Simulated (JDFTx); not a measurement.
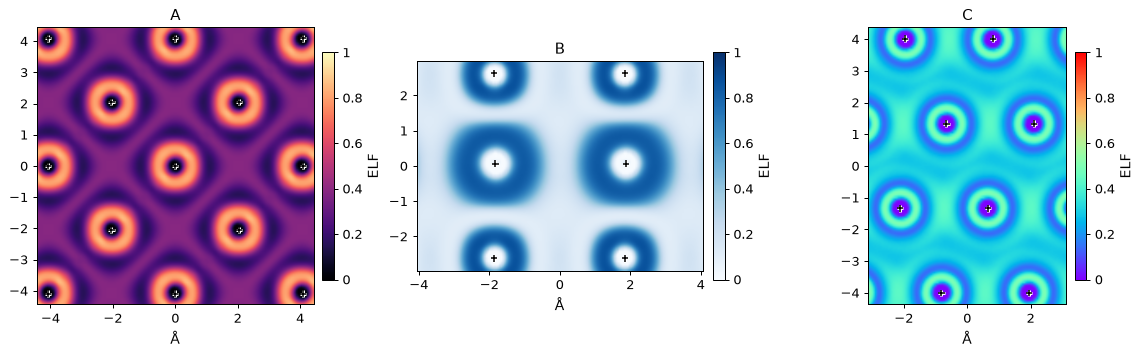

The electron localisation function of 3 systems, each on a plane through atoms (crosses mark nuclei in the plane).

All numbers below come from JDFTx 1.7.0 (patched build), Kohn-Sham DFT of a periodic cell, PBE, PseudoDojo-SR-PBE-0.5-standard.

System 1: ZrS, the (101̄) plane of the conventional cell. Space group P1; changed on purpose from its base cell (atoms moved at random by about 0.05 A); not relaxed (largest force 0.4 eV/Å).

System 2: Ga, the (010) plane of the conventional cell. Space group P-1; a structure from a database of computed crystals, not necessarily the ambient phase; changed on purpose from its base cell (cell strained at random at fixed volume); computed pressure about 4 GPa in this cell.

```cif
data_structure
_symmetry_space_group_name_H-M 'P 1'
_symmetry_Int_Tables_number 1
_cell_length_a 2.7700
_cell_length_b 2.7877
_cell_length_c 2.9796
_cell_angle_alpha 116.767
_cell_angle_beta 116.018
_cell_angle_gamma 91.587
_cell_volume 17.72
loop_
_atom_site_label
_atom_site_type_symbol
_atom_site_fract_x
_atom_site_fract_y
_atom_site_fract_z
_atom_site_occupancy
Ga1 Ga 0.50000 0.50000 0.50000 1
```

System 3: W, the (100) plane of the conventional cell. Space group Fm-3m; computed pressure about −10 GPa in this cell.

```xyz
4
Lattice="4.0869 0.0000 0.0000 0.0000 4.0869 0.0000 0.0000 0.0000 4.0869" Properties=species:S:1:pos:R:3 pbc="T T T"
W     0.0000    0.0000    0.0000
W     2.0434    2.0434    0.0000
W     2.0434    0.0000    2.0434
W     0.0000    2.0434    2.0434
```

Which map belongs to which system?

Answer. Panel A is system 3, W: the plane holds W. W–W (2.89 Å): the ELF is about 0.35 at the midpoint. Panel B is system 1, ZrS: the plane holds Zr and S. Zr–S (2.56 Å): the ELF peaks at about 0.85 in the valence shell of S, 0.8 Å from its nucleus, and is about 0.25 at the midpoint (no shared electron pair shows on this line). Panel C is system 2, Ga: the plane holds Ga. Ga–Ga (2.77 Å): the ELF is about 0.45 at the midpoint.

Wall-clock times: PBE equation of state, 24 s; PBE single point (2 runs), 9.9 to 10 min each. They ran on one thread of Arm Neoverse V1 or Arm Neoverse V2. Launch command of the longest: `jdftx -c 1 -i ZrS.in -o ZrS.out`. Each time covers all that its run computed. The hosts were shared, so the times are rough.
